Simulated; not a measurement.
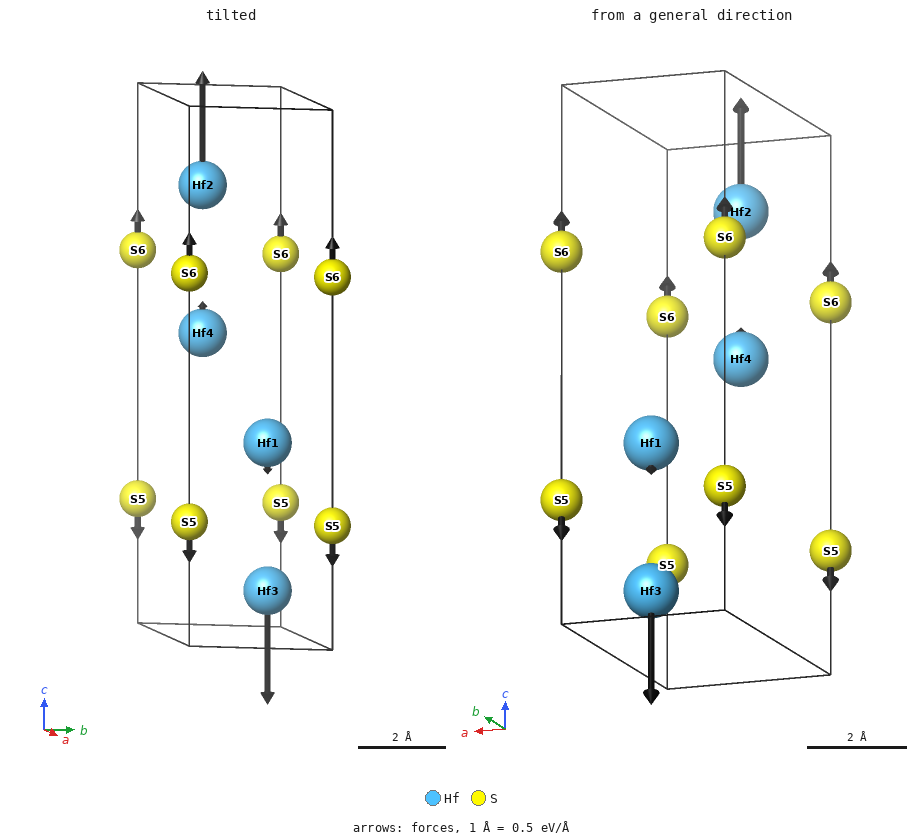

Shown here is a spheres-only view of the crystal, taken slightly off an axis and from a general direction. Atoms at the boundary of the simulation cell (the box) are drawn once for each face, edge or corner they touch. The arrows are the computed forces on the atoms.

System: Hf$_{2}$S. Setup: DFT PBEsol, scalar-relativistic, plane waves, PAW; a basis cut at 420 eV, k-mesh 16×16×4, Gaussian smearing of 0.15 eV, no spin polarisation.

### Are the forces small enough to call this converged?

No. The atoms still feel forces of up to about 1.1 eV/Å, far above a usual threshold of 0.01 to 0.03 eV/Å.

### On which atom is the force largest?

Hf2 and Hf3, about 1.1 eV/Å.

Its origin is a structure listed in the Materials Project. The crystal was then opened or pressed together across a cut. It went into a calculation with the program.

Cost: the PBEsol single point behind this (6 atoms in its input) needed 17 s of wall time on 2 threads of Intel Xeon 6975P-C (Granite Rapids), with a peak memory of 0.93 GiB. The host was shared with other jobs. The program was a development build.
